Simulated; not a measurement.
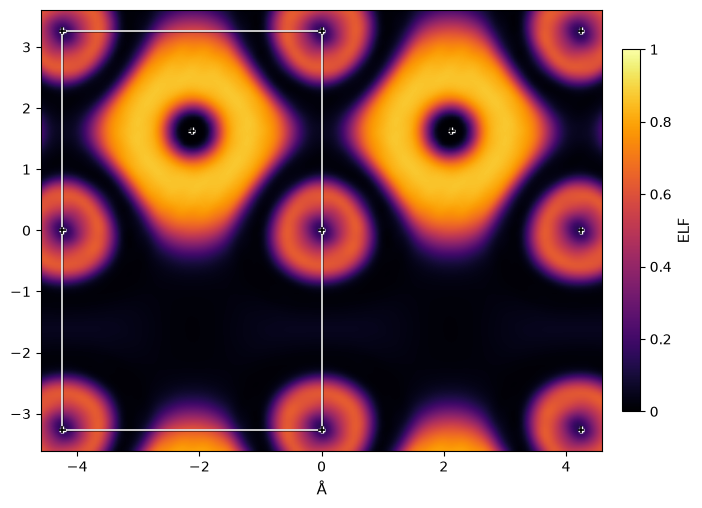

The electron localisation function on a plane through atoms (crosses mark nuclei in the plane).

Method: DFT PBEsol, scalar-relativistic, plane waves, PAW.

Candidates:
A. Ba, a = 5.00 Å, b = 5.00 Å, c = 4.88 Å, α = 90.00°, β = 90.00°, γ = 90.00°. Space group I4/mmm; changed on purpose from its base cell (strain +0.000 along x and y, -0.025 along z, atoms carried along).
B. Na2S, a = 4.25 Å, b = 4.25 Å, c = 6.53 Å, α = 90.00°, β = 90.00°, γ = 90.00°. Space group I4/mmm; changed on purpose from its base cell (strain -0.080 along x and y, +0.000 along z, atoms carried along); computed pressure about 6 GPa in this cell.

Which candidate gave the map?

Candidate B: Na2S on the (100) plane of the conventional cell, which holds Na and S. Na–S (2.68 Å): the ELF peaks at about 0.85 in the valence shell of S, 0.9 Å from its nucleus, and falls to about 0 next to Na: an ionic contact with no shared pair.

Run times: of two timed runs behind this (PBEsol single point), the shorter took 2.6 s of wall time and the longer 8.6 s, on one thread of Arm Neoverse V2. The hosts were shared with other jobs. The program was a development build.
